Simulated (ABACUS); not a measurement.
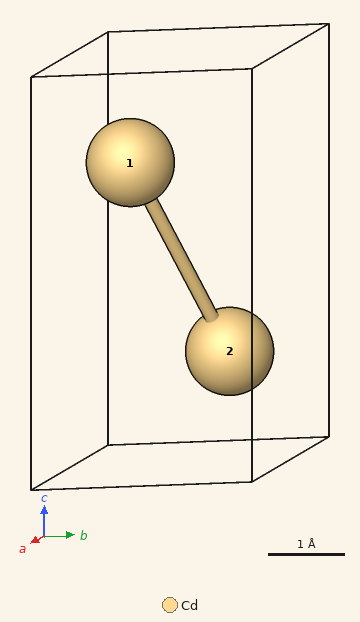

Figure 1. The starting structure (ball-and-stick view of the cell of the calculation, seen slightly off an axis; atoms are numbered from 1 in the order of the input).

**Geometry relaxation of Cd (part 1 of 3)**

System: Cd (P6₃/mmc, 2 atoms in the cell).
Method: Kohn-Sham DFT of a periodic cell, M06-L, SG15 ONCV 1.2 PBE, no spin polarisation (ABACUS 3.10.1).

The structure derives from an entry of the Crystallography Open Database.

The program's output
```
ABACUS v3.10.1

               Atomic-orbital Based Ab-initio Computation at UStc

 ------------------------------------------------------------------------------------

 READING GENERAL INFORMATION
                           global_out_dir = OUT.Cd/
                           global_in_card = INPUT
                               pseudo_dir = ./
                              orbital_dir =
                                    DSIZE = 4
                                    GSIZE = 1

 READING UNITCELL INFORMATION
                                    ntype = 1
                  lattice constant (Bohr) = 1.88973
              lattice constant (Angstrom) = 1

 READING ATOM TYPE 1
                               atom label = Cd
                      L=0, number of zeta = 1
                      L=1, number of zeta = 1
                      L=2, number of zeta = 1
             number of atom for this type = 2

                        TOTAL ATOM NUMBER = 2
CARTESIAN COORDINATES ( UNIT =       1.889726124600 Bohr ).
    atom                   x                   y                   z     mag                  vx                  vy                  vz
tauc_Cd1            1.4894350001        0.8599256981        4.2132375000  0.0000        0.0000000000        0.0000000000        0.0000000000
tauc_Cd2           -0.0000000001        1.7198513965        1.4044125000  0.0000        0.0000000000        0.0000000000        0.0000000000

                          Volume (Bohr^3) = 291.33
                             Volume (A^3) = 43.1706

 Lattice vectors: (Cartesian coordinate: in unit of a_0)
             +2.97887                  +0                  +0
             -1.48944            +2.57978                  +0
                   +0                  +0            +5.61765
 Reciprocal vectors: (Cartesian coordinate: in unit of 2 pi/a_0)
            +0.335698           +0.193815                  -0
                   -0            +0.38763                  -0
                   +0                  -0            +0.17801
 The esolver type has been set to : ksdft_pw

                PAO radial cut off (Bohr) = 10

 Read in pseudopotential file is Cd_ONCV_PBE-1.2.upf
                     pseudopotential type = NC
          exchange-correlation functional = PBE
                 nonlocal core correction = 0
                        valence electrons = 20
                                     lmax = 2
                           number of zeta = 0
                     number of projectors = 6
                           L of projector = 0
                           L of projector = 0
                           L of projector = 1
                           L of projector = 1
                           L of projector = 2
                           L of projector = 2
 XC functional updated to : MGGA_X_M06_L+MGGA_C_M06_L
          exchange-correlation functional = MGGA_X_M06_L+MGGA_C_M06_L
     initial pseudo atomic orbital number = 0

 SETUP THE ELECTRONS NUMBER
            electron number of element Cd = 20
      total electron number of element Cd = 40
            AUTOSET number of electrons:  = 40
                           occupied bands = 20
                                   NBANDS = 24
                                   NLOCAL = 18

%%%%%%%%%%%%%%%%%%%%%%%%%%%%%%%%%%%%%%%%%%%%%%%%%%%%%%%%%%%%%%%%%%%%%%%%%%%%%%%%%%%%%%%%%%%%%%%%%%%%%%%%%%
 Warning: the number of valence electrons in pseudopotential > 12 for Cd: [Kr] 4d10 5s2
 Pseudopotentials with additional electrons can yield (more) accurate outcomes, but may be less efficient.
 If you're confident that your chosen pseudopotential is appropriate, you can safely ignore this warning.
%%%%%%%%%%%%%%%%%%%%%%%%%%%%%%%%%%%%%%%%%%%%%%%%%%%%%%%%%%%%%%%%%%%%%%%%%%%%%%%%%%%%%%%%%%%%%%%%%%%%%%%%%%

 SETUP THE PLANE WAVE BASIS
 energy cutoff for charge/potential (unit:Ry) = 476
            fft grid for charge/potential = [ 40, 40, 75 ]
                        fft grid division = [ 1, 1, 1 ]
        big fft grid for charge/potential = [ 40, 40, 75 ]
                                     nbxx = 120000
                                     nrxx = 120000

 SETUP PLANE WAVES FOR CHARGE/POTENTIAL
                    number of plane waves = 51127
                         number of sticks = 1039

 PARALLEL PW FOR CHARGE/POTENTIAL
     PROC   COLUMNS(POT)             PW
        1           1039          51127
 --------------- sum -------------------
        1           1039          51127
                            number of |g| = 2364
                                  max |g| = 43.0483
                                  min |g| = 0

----------- Double Check Mixing Parameters Begin ------------
mixing_type: broyden
mixing_beta: 0.7
mixing_gg0: 1
mixing_gg0_min: 0.1
mixing_ndim: 8
----------- Double Check Mixing Parameters End ------------

 LATTICE VECTORS: (CARTESIAN COORDINATE: IN UNIT OF A0)
             +2.97887                  +0                  +0
             -1.48944            +2.57978                  +0
                   +0                  +0            +5.61765
                       right hand lattice = 1
                                   NORM_A = 2.97887
                                   NORM_B = 2.97887
                                   NORM_C = 5.61765
                           ALPHA (DEGREE) = 90
                           BETA  (DEGREE) = 90
                           GAMMA (DEGREE) = 120

 The lattice vectors have been changed (STRU_SIMPLE.cif)

(for optimal symmetric configuration:)
                             BRAVAIS TYPE = 4
                     BRAVAIS LATTICE NAME = 04. Hexagonal cell
                                    ibrav = 4
                                    IBRAV = 4
                                  BRAVAIS = HEXAGONAL CELL
                       LATTICE CONSTANT A = 2.97887
                                C/A RATIO = 1.88583
Original cell was already a primitive cell.
                        ROTATION MATRICES = 24
              PURE POINT GROUP OPERATIONS = 12
                   SPACE GROUP OPERATIONS = 24
                                       C2 = 3
                                       C3 = 2
                                       C4 = 0
                                       C6 = 0
                                       S1 = 3
                                       S3 = 0
                                       S4 = 0
                                       S6 = 2
                              POINT GROUP = D_3d
                                       C2 = 7
                                       C3 = 2
                                       C4 = 0
                                       C6 = 2
                                       S1 = 7
                                       S3 = 2
                                       S4 = 0
                                       S6 = 2
               POINT GROUP IN SPACE GROUP = D_6h

 SETUP K-POINTS
                                    nspin = 1
                   Input type of k points = Monkhorst-Pack(Gamma)
                                   nkstot = 108
                       right hand lattice = 1
(for reciprocal lattice: )
                             BRAVAIS TYPE = 4
                     BRAVAIS LATTICE NAME = 04. Hexagonal cell
                                    ibrav = 4
                       right hand lattice = 1
(for k-lattice: )
                             BRAVAIS TYPE = 4
                     BRAVAIS LATTICE NAME = 04. Hexagonal cell
                                    ibrav = 4
                       right hand lattice = 1
                        ROTATION MATRICES = 24
                               nkstot_ibz = 14
K-POINTS REDUCTION ACCORDING TO SYMMETRY
     IBZ    DIRECT_X    DIRECT_Y    DIRECT_Z  WEIGHT  ibz2bz
       1  0.00000000  0.00000000  0.00000000  0.0093       0
       2 -0.16666667  0.16666667  0.00000000  0.0556       1
       3 -0.33333333  0.33333333  0.00000000  0.0556       2
       4  0.50000000  0.50000000  0.00000000  0.0278       3
       5 -0.16666667  0.33333333  0.00000000  0.0556       7
       6  0.50000000  0.33333333  0.00000000  0.1111       8
       7  0.33333333  0.33333333  0.00000000  0.0185      14
       8  0.00000000  0.00000000  0.33333333  0.0185      36
       9 -0.16666667  0.16666667  0.33333333  0.1111      37
      10 -0.33333333  0.33333333  0.33333333  0.1111      38
      11  0.50000000  0.50000000  0.33333333  0.0556      39
      12 -0.16666667  0.33333333  0.33333333  0.1111      43
      13  0.50000000  0.33333333  0.33333333  0.2222      44
      14  0.33333333  0.33333333  0.33333333  0.0370      50

                               nkstot now = 14
[... K-POINTS DIRECT COORDINATES: 14 rows ...]

           k-point number in this process = 4
       minimum distributed K point number = 3
[... stars of the k points ...]

[... K-POINTS CARTESIAN COORDINATES: 4 rows ...]

[... K-POINTS DIRECT COORDINATES: 4 rows ...]

 SETUP PLANE WAVES FOR WAVE FUNCTIONS
     energy cutoff for wavefunc (unit:Ry) = 119
              fft grid for wave functions = [ 40, 40, 75 ]
                    number of plane waves = 8549
                         number of sticks = 313

 PARALLEL PW FOR WAVE FUNCTIONS
     PROC   COLUMNS(POT)             PW
        1            313           8549
 --------------- sum -------------------
        1            313           8549

 SETUP NONLOCAL PSEUDOPOTENTIALS IN PLANE WAVE BASIS
 Cd non-local projectors:
 projector 1 L=0
 projector 2 L=0
 projector 3 L=1
 projector 4 L=1
 projector 5 L=2
 projector 6 L=2
      TOTAL NUMBER OF NONLOCAL PROJECTORS = 36

 Init Non-Local PseudoPotential table :
 Init Non-Local-Pseudopotential done.

                                     npwx = 6414

 -------------------------------------------
 STEP OF RELAXATION : 1
 -------------------------------------------
                                 init_chg = atomic

 PW ALGORITHM --------------- ION=   1  ELEC=   1--------------------------------

 Notice: Threshold on eigenvalues was too large.
 hsover_error=0.4 > DRHO=0.0478017
 Origin diag ethr = 0.01
 New diag ethr = 0.000119504

 Density error is 0.0444016719312
                          Error Threshold = 0.000119504279712
----------------------------------------------------------
     Energy           Rydberg                 eV
----------------------------------------------------------
 E_KohnSham     -621.9370617907      -8461.8878377322
 E_Harris       -624.6092100839      -8498.2442804199
 E_Fermi        1.2571621604         17.1045686917
----------------------------------------------------------

 PW ALGORITHM --------------- ION=   1  ELEC=   2--------------------------------

 Density error is 0.0198157702202
                          Error Threshold = 0.000111004179828
----------------------------------------------------------
     Energy           Rydberg                 eV
----------------------------------------------------------
 E_KohnSham     -622.0157186261      -8462.9580188791
 E_Harris       -619.7007796994      -8431.4616589550
 E_Fermi        1.2522202038         17.0373299223
----------------------------------------------------------

 PW ALGORITHM --------------- ION=   1  ELEC=   3--------------------------------

 Density error is 0.00335628671761
                          Error Threshold = 4.95394255504e-05
----------------------------------------------------------
     Energy           Rydberg                 eV
----------------------------------------------------------
 E_KohnSham     -622.0253841007      -8463.0895244078
 E_Harris       -621.4609219712      -8455.4096231418
 E_Fermi        1.2557273476         17.0850470624
----------------------------------------------------------

 PW ALGORITHM --------------- ION=   1  ELEC=   4--------------------------------

 Density error is 0.000497409156476
                          Error Threshold = 8.39071679402e-06
----------------------------------------------------------
     Energy           Rydberg                 eV
----------------------------------------------------------
 E_KohnSham     -622.0290363007      -8463.1392151380
 E_Harris       -622.4056827924      -8468.2637535578
 E_Fermi        1.2545184135         17.0685986690
----------------------------------------------------------

 PW ALGORITHM --------------- ION=   1  ELEC=   5--------------------------------

 Density error is 0.000147060034092
                          Error Threshold = 1.24352289119e-06
----------------------------------------------------------
     Energy           Rydberg                 eV
----------------------------------------------------------
 E_KohnSham     -622.0314463915      -8463.1720061053
 E_Harris       -622.2036572466      -8465.5150549932
 E_Fermi        1.2485592108         16.9875195579
----------------------------------------------------------

 PW ALGORITHM --------------- ION=   1  ELEC=   6--------------------------------

 Density error is 1.75682791477e-05
                          Error Threshold = 3.67650085229e-07
----------------------------------------------------------
     Energy           Rydberg                 eV
----------------------------------------------------------
 E_KohnSham     -622.0314532618      -8463.1720995817
 E_Harris       -622.0792947945      -8463.8230170264
 E_Fermi        1.2486368712         16.9885761805
----------------------------------------------------------

 PW ALGORITHM --------------- ION=   1  ELEC=   7--------------------------------

 Density error is 1.7327491706e-06
                          Error Threshold = 4.39206978692e-08
----------------------------------------------------------
     Energy           Rydberg                 eV
----------------------------------------------------------
 E_KohnSham     -622.0315459056      -8463.1733600649
 E_Harris       -622.0149155052      -8462.9470918596
 E_Fermi        1.2487581262         16.9902259397
----------------------------------------------------------

 PW ALGORITHM --------------- ION=   1  ELEC=   8--------------------------------

 Density error is 3.57079559454e-07
                          Error Threshold = 4.33187292651e-09
----------------------------------------------------------
     Energy           Rydberg                 eV
----------------------------------------------------------
 E_KohnSham     -622.0315633230      -8463.1735970409
 E_Harris       -622.0386522639      -8463.2700470291
 E_Fermi        1.2484831615         16.9864848537
----------------------------------------------------------

 PW ALGORITHM --------------- ION=   1  ELEC=   9--------------------------------

 Density error is 1.8806380618e-07
                          Error Threshold = 8.92698898634e-10
----------------------------------------------------------
     Energy           Rydberg                 eV
----------------------------------------------------------
 E_KohnSham     -622.0315638916      -8463.1736047774
 E_Harris       -622.0370080604      -8463.2476764940
 E_Fermi        1.2483341675         16.9844576863
----------------------------------------------------------

 PW ALGORITHM --------------- ION=   1  ELEC=  10--------------------------------

 Density error is 1.07020349741e-08
                          Error Threshold = 4.70159515451e-10
----------------------------------------------------------
     Energy           Rydberg                 eV
----------------------------------------------------------
 E_KohnSham     -622.0315643526      -8463.1736110485
 E_Harris       -622.0332866699      -8463.1970443781
 E_Fermi        1.2483604759         16.9848156307
----------------------------------------------------------

 PW ALGORITHM --------------- ION=   1  ELEC=  11--------------------------------

 Density error is 6.32376697896e-10
                          Error Threshold = 2.67550874353e-11
----------------------------------------------------------
     Energy           Rydberg                 eV
----------------------------------------------------------
 E_KohnSham     -622.0315643873      -8463.1736115218
 E_KS(sigma->0) -622.0313553977      -8463.1707680718
 E_Harris       -622.0318028522      -8463.1768560030
 E_band         -56.0402258822       -762.4663892056
 E_one_elec     -277.6022951996      -3776.9729925929
 E_Hartree      149.1642648686       2029.4839401938
 E_xc           -55.9357063803       -761.0443284273
 E_Ewald        -437.6574096967      -5954.6345437955
 E_entropy(-TS) -0.0004179793        -0.0056869000
 E_descf        0.0000000000         0.0000000000
 E_exx          0.0000000000         0.0000000000
 E_Fermi        1.2483543257         16.9847319518
----------------------------------------------------------

 charge density convergence is achieved
 final etot is -8463.1736115 eV
 EFERMI = 16.984731952 eV

 STATE ENERGY(eV) AND OCCUPATIONS    NSPIN == 1
[... levels at 4 further k points ...]
```

The M06-L cell relaxation behind this (2 atoms in its input) took 2.1 min of wall time on 4 MPI ranks of Intel Xeon Platinum 8488C (Sapphire Rapids). The command was `OMP_NUM_THREADS=1 mpirun -np 4 abacus > log`. The host was shared, so the time is rough.
